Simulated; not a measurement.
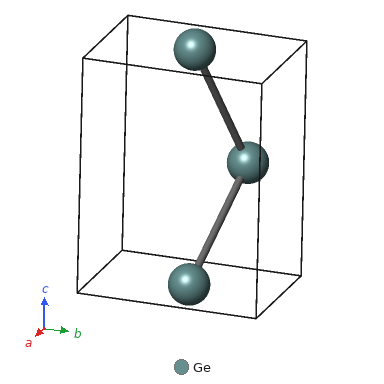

System: Ge, space group I4_1/amd (No. 141). The picture shows the cell.

Starting cell:
```
CELL_PARAMETERS angstrom
-2.57449 2.57449 1.39741
2.57449 -2.57449 1.39741
2.57449 2.57449 -1.39741
ATOMIC_POSITIONS crystal
Ge 0.25000 0.75000 0.50000
Ge 0.50000 0.50000 0.00000
```

How it was computed, with an electronic-structure code: biaxial strain in the xy plane and strain along z of a crystal, fractional coordinates fixed, by plane-wave density functional theory with PAW datasets, free energies less that of the undisturbed cell. Level: PBEsol, no spin polarisation.

wave cutoff 420 eV; k mesh 20×20×20; occupations Gaussian; smearing width 0.15 eV; k shift (0, 0, 0) (mesh steps); start as given.

What does the calculation give for the map of the energy change over strain zz and strain xx = yy? The grid: strain zz −0.03, −0.015, 0, 0.015, 0.03 ; strain xx = yy −0.03, −0.015, 0, 0.015, 0.03.

At the origin a neighbouring grid point lies 0.14 meV/atom lower, so the given structure isn't at the minimum of this landscape. The energy change is least, −0.14 meV/atom, at strain zz of 0.015 and strain xx = yy of −0.015, and largest, 39.56 meV/atom, at strain zz of 0.03 and strain xx = yy of 0.03. Near the origin the softest direction lies along strain zz, turned by about 22° so that strain xx = yy takes the opposite sign; the curvature across the valley is 5.4 times that along it.

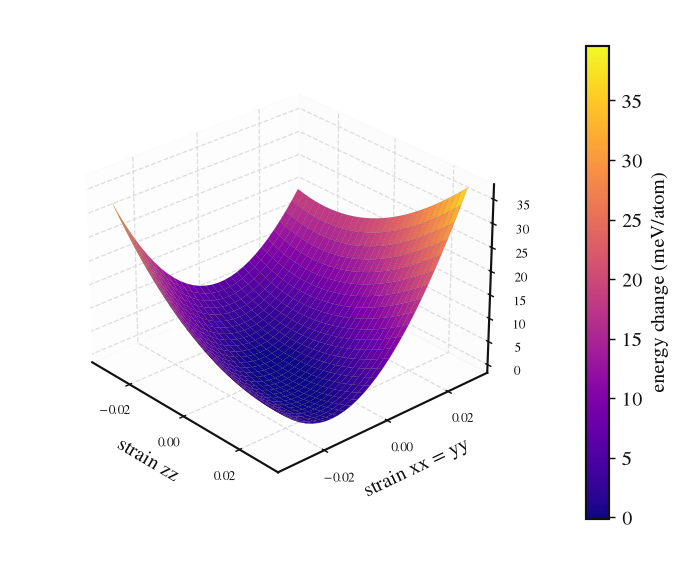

Caveats: reference crystal is not relaxed.

Cost: 25 of the runs behind this (PBEsol single point; inputs of 2 atoms) took 18 to 25 s of wall time each (median 21 s), on one thread of Arm Neoverse V1. Launch command: `dft run input.yaml --threads 1 --pin off --max-ram 2560MiB --backend cpu --events-out ev --progress --plain --runs-dir out`. The hosts were shared, so the times are rough. The program was a development build.
